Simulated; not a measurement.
Rb$_{15}$Br$_{17}$ (cell charge +1, with a compensating background) (cell with a defect)

Input

```
crystal:
  lattice:
    - [-7.0128668368, 7.0128668368, -7.0128668368]
    - [-7.0128668368, -7.0128668368, 7.0128668368]
    - [7.0128668368, 7.0128668368, 7.0128668368]
  atoms:
    - { symbol: Br, position: [0.25, 0.25, 0.5], spin: 0.143 }
    - { symbol: Rb, position: [0.0013169121, 0.4986830879, 0.5] }
    - { symbol: Rb, position: [0.0013169121, 0.25, 0.7486830879] }
    - { symbol: Rb, position: [0.75, 0.75, 0.5] }
    - { symbol: Rb, position: [0.7473661759, 0.4986830879, 0.7486830879] }
    - { symbol: Rb, position: [0.75, 0.25, 0.0] }
    - { symbol: Rb, position: [0.4986830879, 0.0013169121, 0.5] }
    - { symbol: Rb, position: [0.4986830879, 0.7473661759, 0.7486830879] }
    - { symbol: Rb, position: [0.4986830879, 0.4986830879, -0.0026338241] }
    - { symbol: Rb, position: [0.4986830879, 0.25, 0.2513169121] }
    - { symbol: Rb, position: [0.25, 0.0013169121, 0.7486830879] }
    - { symbol: Rb, position: [0.25, 0.75, 0.0] }
    - { symbol: Rb, position: [0.25, 0.4986830879, 0.2513169121] }
    - { symbol: Rb, position: [0.0013169121, 0.0013169121, 0.0026338241] }
    - { symbol: Rb, position: [0.0013169121, 0.7526338241, 0.2513169121] }
    - { symbol: Rb, position: [0.7526338241, 0.0013169121, 0.2513169121] }
    - { symbol: Br, position: [-0.0045817695, -0.0045817695, 0.5], spin: 0.143 }
    - { symbol: Br, position: [0.75, 0.25, 0.5] }
    - { symbol: Br, position: [0.75, 0.0, 0.75] }
    - { symbol: Br, position: [0.5045817695, 0.5045817695, 0.5], spin: 0.143 }
    - { symbol: Br, position: [0.5045817695, 0.25, 0.7545817695], spin: 0.143 }
    - { symbol: Br, position: [0.5, 0.0, 0.0] }
    - { symbol: Br, position: [0.25, 0.75, 0.5] }
    - { symbol: Br, position: [0.25, 0.5045817695, 0.7545817695], spin: 0.143 }
    - { symbol: Br, position: [0.25, 0.25, 0.0] }
    - { symbol: Br, position: [0.25, -0.0045817695, 0.2454182305], spin: 0.143 }
    - { symbol: Br, position: [0.0, 0.75, 0.75] }
    - { symbol: Br, position: [0.0, 0.5, 0.0] }
    - { symbol: Br, position: [-0.0045817695, 0.25, 0.2454182305], spin: 0.143 }
    - { symbol: Br, position: [0.75, 0.75, 0.0] }
    - { symbol: Br, position: [0.75, 0.5, 0.25] }
    - { symbol: Br, position: [0.5, 0.75, 0.25] }
  host:
    lattice:
      - [0.0, 3.5064334184, 3.5064334184]
      - [3.5064334184, 0.0, 3.5064334184]
      - [3.5064334184, 3.5064334184, 0.0]
    atoms:
      - { symbol: Rb, position: [0.0, 0.0, 0.0] }
      - { symbol: Br, position: [0.5, 0.5, 0.5] }
total_charge: 1
basis:
  ecutwfc: 420
  xc_grid: 2
kpoints:
  mp_grid: { grid: [2, 2, 2], shift: [0.5, 0.5, 0.5] }
hamiltonian:
  xc: pbe
scf:
  occupations: { method: gaussian, width: 0.01 }
output:
  forces: true
  stress: false
  eigenvalues: true
  populations: true
  charged_corrections:
    defect_position: [0.25, 0.25, 0.5]
    epsilon: [[5.6602, 0.0, 0.0], [0.0, 5.6602, 0.0], [0.0, 0.0, 5.6602]]
  write_density: true
  write_potential: true
  elf: true
  volumetric_format: npy
magnetization:
  spin_polarized: true
relax:
  adjacent_minimum: "off"
  f_tol: 0.025
  max_steps: 45
```

Command:

```sh
dft run input.yaml --threads 4 --pin off --max-ram 6144MiB --backend cpu --events-out ev --progress --plain --runs-dir out
```

The fields are those of the relaxed geometry.

Spin-polarised.

Method: DFT PBE, scalar-relativistic, plane waves, PAW.

In a PAW calculation such maps are meaningful between the atoms, not at the nuclei.

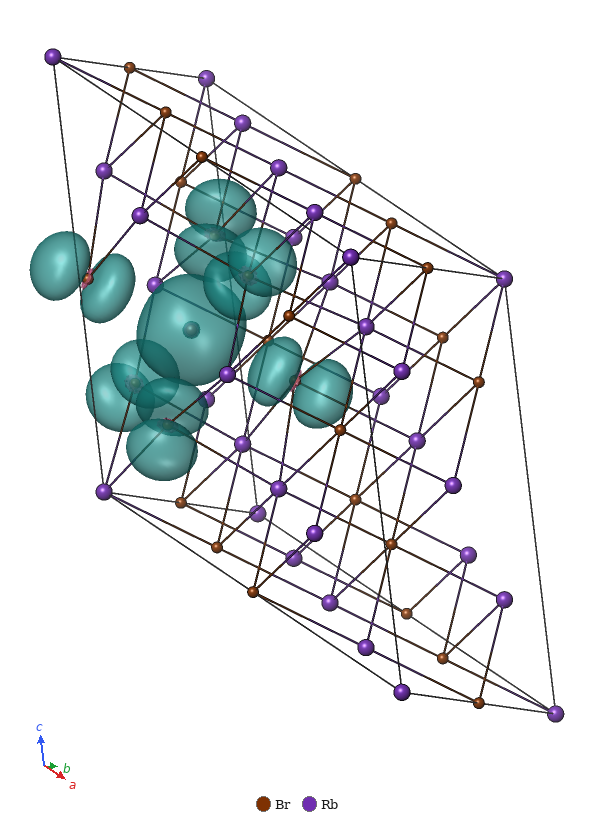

Figure 1. Isosurfaces of the spin density (up minus down) at +0.015 (teal) and −0.015 e/Å³ (pink), seen at an oblique angle. Sticks mark near contacts.

Q: Describe the spin distribution.

A: The largest spin moments sit on Br: +1.1 μB in one cell of 32 atoms: with much of the spin spread outside that site. The cell of the calculation (32 atoms) carries 3.0 μB of net spin moment.

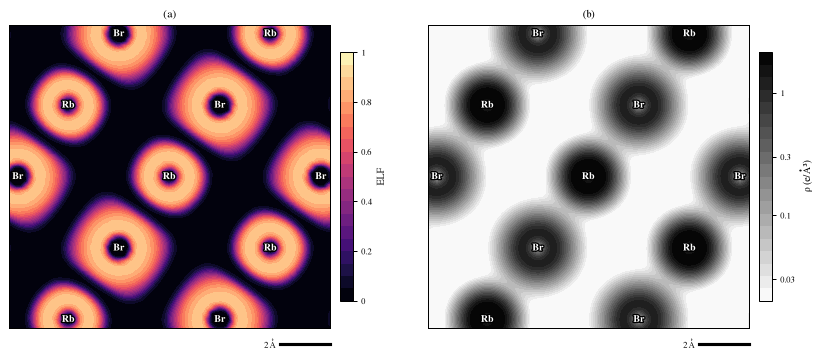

Figure 2. (a) electron localisation function; (b) valence pseudo-density on the (100) plane of the calculation cell.

Q: What does the map show?

A:
- The plane passes through Rb and Br nuclei.
- Rb–Br (3.51 Å): ρ at the midpoint is about 0.07 e/Å³; the ELF is about 0.05 at the midpoint (a closed-shell, largely ionic contact).
- Between the atoms the lowest density in this plane is 0.003 e/Å³.
- The features right at Rb lie inside the PAW spheres, where the map follows smoothed inner orbitals and isn't to be read closely.

Q: Metal or insulator at this level of theory?

A: It is gapped, with a Kohn–Sham gap of 0.63 eV on the k-point mesh, an upper bound to the gap of this method.

Time and hardware: the PBE relaxation behind this (32 atoms in its input) needed 2.3 min on 4 threads of Arm Neoverse V1, with a peak memory of 3.7 GiB. The machine was shared with other jobs. The program was a development build.
